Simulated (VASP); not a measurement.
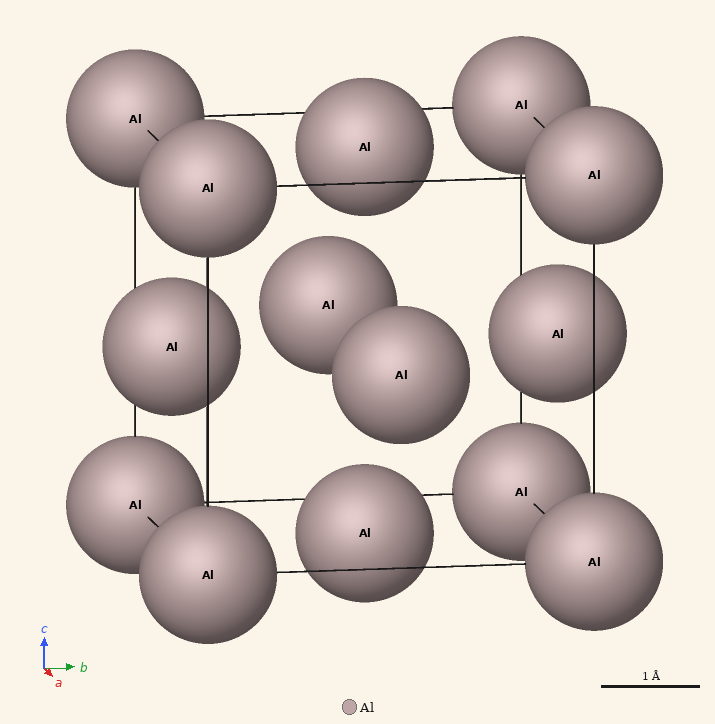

Al, face-centred cubic (Cu type), space group Fm-3m (No. 225), a = 4.050 Å, b = 4.050 Å, c = 4.050 Å, α = 90.00°, β = 90.00°, γ = 90.00°. Spheres-only drawing of the structure, looking slightly off an axis. The wireframe shows the conventional unit cell. This one geometry was run with nine functionals. The cell is a measured structure from the Crystallography Open Database.

Alike in all runs: VASP 6.6.1; cutoff 520 eV; k mesh 11 × 11 × 11 on the run's cell of 1 atom; occupations fermi-dirac, width 0.05 eV; no spin polarisation; no spin-orbit coupling. LDA runs use LDA potentials, the others PBE ones. All runs are metallic. Two further levels without a band path are left out.

```tsv
level	pressure (GPa)
rSCAN	?
MS2	-1.9
LAK	-4.0
BLYP	3.1
LDA	-3.6
M06-L	-7.0
TPSS	-2.2
PW91	0.0
SCAN	-2.3
```

Question: Fill in the row of rSCAN.

Answer: Pressure -3.2 GPa. That is between LDA and SCAN in pressure.

Question: Order the levels by the equilibrium volume that these pressures point to, smallest first.

Answer: M06-L (-7.0 GPa), LAK (-4.0 GPa), LDA (-3.6 GPa), rSCAN (-3.2 GPa), SCAN (-2.3 GPa), TPSS (-2.2 GPa), MS2 (-1.9 GPa), PW91 (0.0 GPa), BLYP (3.1 GPa). A higher pressure at one volume points to a larger equilibrium volume, as long as the bulk moduli are alike; rows a few tenths of a GPa apart can't be told apart.

Caveat: rows whose functional differs from that of their potentials carry a shift in pressure and volume, which can reorder them.

Timing: 9 timed runs behind this took 4 s to 1.8 min of wall time each (median 30 s), on one MPI rank of various AMD EPYC and Intel Xeon processors. Of these: PW91 band structure, 4 s; BLYP band structure, 9.8 s; rSCAN band structure, 22 s; TPSS band structure, 36 s; MS2 band structure, 39 s; M06-L band structure, 1.8 min. Launch command: `mpirun -np 1 vasp_std > vasp.out`. The times give a sense of scale, and aren't a controlled comparison. The hosts were shared with other jobs.
